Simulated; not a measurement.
CaP$_{2}$Ru$_{2}$: several calculations on one system

Part 1: Relaxation

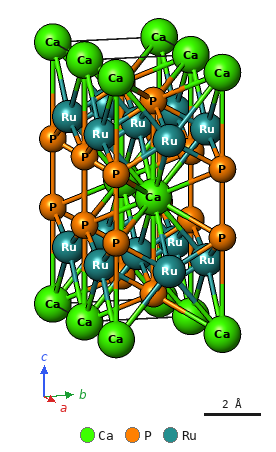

Starting structure of a crystal of CaP2Ru2 (set up in I4/mmm). A ball-and-stick model of the conventional cell (2 times the calculation's cell), repeated 2 × 1 × 1 with one cell outlined, seen slightly off an axis. Lengths and directions refer to the drawn axes.

Case: volume × 0.97, shape and atoms relaxed.

All numbers below come from DFT PBEsol, scalar-relativistic, plane waves, PAW.

The input:
```yaml
crystal:
  lattice:
    - [-1.9945733509, 1.9945733509, 4.7724028428]
    - [1.9945733509, -1.9945733509, 4.7724028428]
    - [1.9945733509, 1.9945733509, -4.7724028428]
  atoms:
    - { symbol: Ca, position: [0.0, 0.0, 0.0] }
    - { symbol: P, position: [0.6309233922, 0.6309233922, 0.0] }
    - { symbol: P, position: [0.3690766078, 0.3690766078, 0.0] }
    - { symbol: Ru, position: [0.75, 0.25, 0.5] }
    - { symbol: Ru, position: [0.25, 0.75, 0.5] }
basis:
  ecutwfc: 420
kpoints:
  mp_grid: { grid: [12, 12, 12] }
hamiltonian:
  xc: pbesol
scf:
  occupations: { method: gaussian, width: 0.1 }
output:
  forces: true
  stress: true
  eigenvalues: true
relax:
  adjacent_minimum: "off"
  f_tol: 0.01
  max_steps: 30
  cell: { stress_tol: 0.1, fix: [volume] }
```

Launched with:
```bash
dft run input.yaml --threads 2 --pin off --max-ram 5120MiB --backend cpu --events-out ev --progress --plain --runs-dir out
```

> What does the optimiser find from here?

The energy falls by 2.5 meV per atom in 2 accepted moves (3 points after the start). Largest force component: 0.41 eV/Å at the start, 0.0035 eV/Å at the end. The pressure goes from 5.72 to 4.00 GPa. The SCF was repeated once at an unchanged geometry on a basis and grid sized afresh for the cell, which shifted the energy by less than 0.05 meV per atom at most. The largest moves relative to the cell, 0.023 Å, are those of P2 and P3. P3 goes along +c. Ca and Ru stay in place. The drawn cell changes at constant volume: a = b 3.989 → 4.005 Å (+0.4 %), c 9.545 → 9.467 Å (−0.8 %). Among the contacts that change: P2–P3 2.499 → 2.434 Å, P2–Ru4 2.296 → 2.309 Å, Ru4–Ru5 2.821 → 2.832 Å, Ca1–Ru4 3.110 → 3.100 Å. The space group stays I4/mmm (No. 139).

Part 2: Relaxation

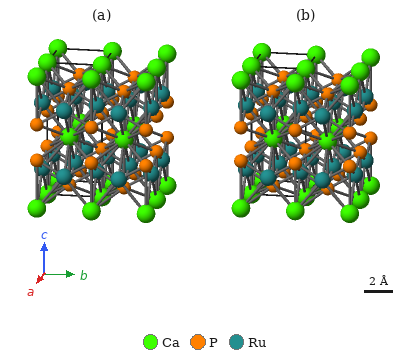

The structure of solid CaP2Ru2 (set up in I4/mmm) before (left) and after (right) a relaxation, at one scale.

A ball-and-stick model of the conventional cell (2 times the calculation's cell), repeated 2 × 2 × 1 with one cell outlined, seen slightly off an axis. Lengths and directions refer to the drawn axes.

The calculation used DFT PBEsol, scalar-relativistic, plane waves, PAW. Settings: plane-wave cutoff 420 eV; k-point mesh 12 × 12 × 12; occupations gaussian; smearing width 0.1 eV; no spin polarisation; cell and atoms relaxed; force threshold 0.005 eV/Å; at most 80 steps.

Summarise the run.

Answer. After 3 accepted moves (5 points after the start) the energy has fallen by 7.5 meV per atom. Largest force component: 0.16 eV/Å at the start, 0.00027 eV/Å at the end. The pressure goes from −2.77 to −0.02 GPa. The line search rejected the trial step at point 3 of the run, counted from 0. The SCF was repeated once at an unchanged geometry on a basis and grid sized afresh for the cell, which shifted the energy by 0.1 meV per atom at most. The largest moves relative to the cell, 0.046 Å, are those of P atoms. Ca and Ru stay in place. Cell: a = b 4.047 → 4.030 Å (−0.4 %), c 9.927 → 9.642 Å (−2.9 %). Volume −3.7 %. Near-neighbour distances that change, for instance: Ca–Ru 3.202 → 3.142 Å, Ca–P 3.616 → 3.559 Å, Ca–P 3.163 → 3.117 Å, Ru–Ru 2.861 → 2.850 Å. The space group stays I4/mmm (No. 139). The run took 84 s on 2 threads of Arm Neoverse V1, with other jobs on the host, peak memory 0.6 GiB.

Part 3: A change

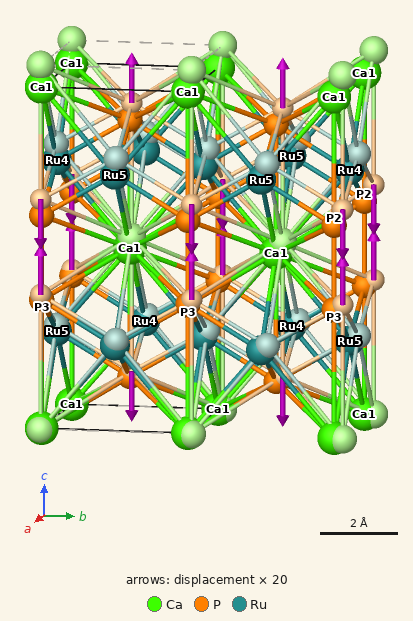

Solid CaP2Ru2 (set up in I4/mmm), drawn pale, and a changed version of it, drawn solid. The purple arrows show how the atoms are displaced (without the part that the change of the cell carries along), magnified 20 times. Style: ball-and-stick. Shown: the conventional cell (2 times the calculation's cell), repeated 1 × 2 × 1 with one cell outlined, slightly off an axis. Lengths and directions refer to the drawn axes.

Theory: DFT PBEsol, scalar-relativistic, plane waves, PAW. Settings: plane-wave cutoff 420 eV; k-point mesh 12 × 12 × 12; occupations gaussian; smearing width 0.1 eV; no spin polarisation.

Describe the change and its computed effect.

The volume is changed by −12.0 %. The cell's shape and the atoms are relaxed at that volume. The volume changes by −12.0 %, with a = b 4.030 → 3.904 Å (−3.1 %), c 9.642 → 9.042 Å (−6.2 %). The largest moves relative to the cell, 0.067 Å, are those of P2 and P3. P2 goes along −c. Ru and Ca stay in place. Near-neighbour distances before and after: P–P 2.525 → 2.234 Å, Ca–Ru 3.142 → 2.987 Å, Ca–P 3.559 → 3.404 Å, Ca–P 3.117 → 2.978 Å. The space group stays I4/mmm (No. 139). Energy change: +119 meV per atom. Pressure: 0.0 GPa before, 24.0 GPa after.
